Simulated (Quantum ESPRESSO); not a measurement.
# CaF₂: 7 runs along one coordinate

System: CaF₂ (3 atoms in the cell).
Method: Kohn-Sham DFT of a periodic cell, LDA, GBRV 1.5 LDA, no spin polarisation (Quantum ESPRESSO 7.5).

The 7 runs differ only in the geometry, by an even scaling of the cell at fixed fractional positions. The structure derives from a Materials Project entry.

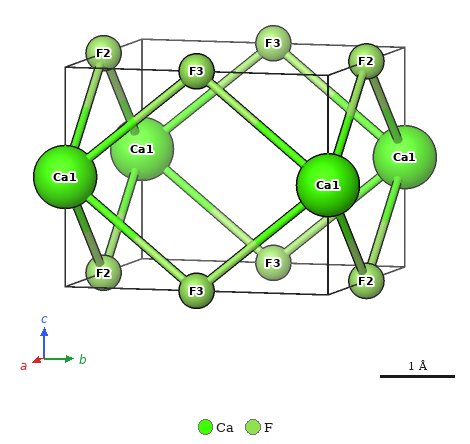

Figure 1. The structure of run 4 (ball-and-stick view of the cell of the calculation, seen slightly off an axis; atoms are numbered from 1 in the order of the input). An atom can appear more than once, as a periodic image.

**Input of run 4**
```
&CONTROL
  calculation = 'scf'
  prefix = 'pwscf'
  outdir = './tmp'
  pseudo_dir = './pseudo'
  tstress = .true.
  disk_io = 'nowf'
/
&SYSTEM
  ibrav = 0
  nat = 3
  ntyp = 2
  ecutwfc = 45
  ecutrho = 360
  nbnd = 19
  occupations = 'smearing'
  smearing = 'fd'
  degauss = 0.00367493
/
&ELECTRONS
  conv_thr = 6d-10
  electron_maxstep = 120
  mixing_beta = 0.5
/
ATOMIC_SPECIES
Ca    40.0780 ca_lda_v1.uspp.F.UPF
F     18.9984 f_lda_v1.4.uspp.F.UPF
CELL_PARAMETERS angstrom
   3.7495730000    0.0000000000    0.0000000000
   0.0000000000    3.7495730000    0.0000000000
   0.0000000000    0.0000000000    3.0228940000
ATOMIC_POSITIONS crystal
Ca     0.0000000000    0.0000000000    0.5000000000
F      0.5000000000    0.0000000000    0.0000000000
F      0.0000000000    0.5000000000    0.0000000000
K_POINTS automatic
7 7 9 0 0 0
```

Command:
```bash
OMP_NUM_THREADS=1 mpirun -n 2 pw.x -nk 2 -in pw.in > pw.out
```

Lattice vectors (Å) and fractional positions of run 4:
```
   3.749573    0.000000    0.000000
   0.000000    3.749573    0.000000
   0.000000    0.000000    3.022894
Ca  0.000000  0.000000  0.500000
F   0.500000  0.000000  0.000000
F   0.000000  0.500000  0.000000
```

Run 2 differs from it as follows:
```diff
-   3.7495730000    0.0000000000    0.0000000000
-   0.0000000000    3.7495730000    0.0000000000
-   0.0000000000    0.0000000000    3.0228940000
+   3.6988968825    0.0000000000    0.0000000000
+   0.0000000000    3.6988968825    0.0000000000
+   0.0000000000    0.0000000000    2.9820390729
```

**Results, with one run withheld**

```csv
run,volume per atom (Å³),"free energy per atom, from the lowest run given (meV)",pressure (GPa),gap on the mesh (eV)
1,13.317,0.00,−3.84,4.95
2,13.600,?,?,?
3,13.883,19.06,−6.89,4.96
4,14.167,32.28,−8.15,4.96
5,14.450,47.63,−9.26,4.96
6,14.733,64.79,−10.23,4.96
7,15.017,83.57,−11.09,4.95
```

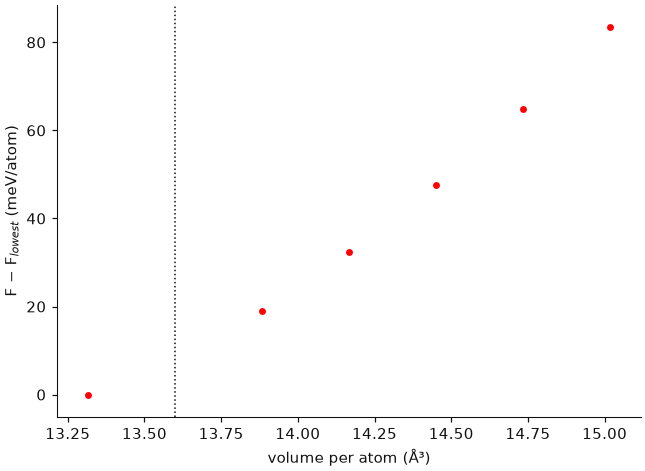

Figure 2. Free energy per atom of the runs given; the dotted line marks run 2.

Fit the runs given and predict run 2.

A cubic polynomial in V^(−2/3) (the Birch–Murnaghan form), fitted to the 6 runs given, misses them by at most 0.03 meV per atom. With x = V^(−2/3) − 0.17019 Å⁻², it reads F = 36.229 − 6594.7 x + 2.4575e+05 x² + 5.5053e+05 x³ (meV per atom). At run 2 it gives 8.17 meV per atom, and the run itself gives 8.19. The slope of the fit gives a pressure −dF/dV of −5.42 GPa there, and the run prints −5.47 GPa. The fit has no minimum inside this range.

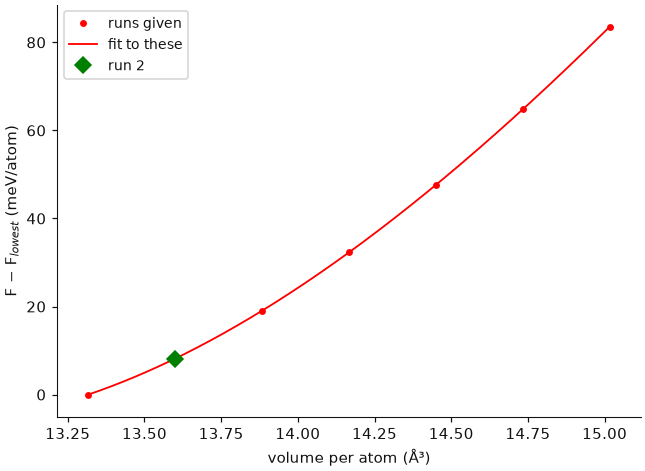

Figure 3. The fit and the withheld run.

**Some lines of the output (run 2)**
```
[...]
     unit-cell volume          =     275.3305 (a.u.)^3
     number of k points=    50  Fermi-Dirac smearing, width (Ry)=  0.0037
     total energy              =    -172.44356628 Ry
     total energy              =    -172.52280617 Ry
     total energy              =    -172.53701206 Ry
     total energy              =    -172.53723821 Ry
     total energy              =    -172.53724299 Ry
     total energy              =    -172.53724338 Ry
     total energy              =    -172.53724353 Ry
     the Fermi energy is     6.4451 ev
!    total energy              =    -172.53724353 Ry
     The total energy is F=E-TS. E is the sum of the following terms:
     Computing stress (Cartesian axis) and pressure
          total   stress  (Ry/bohr**3)                   (kbar)     P=      -54.68
```

Cost: 7 timed runs behind this (LDA single point; inputs of 3 atoms) took 9.7 to 13 s of wall time each (median 11 s), on 2 MPI ranks of Intel Xeon Platinum 8259CL (Skylake/Cascade Lake). The hosts were shared, so the times are rough.
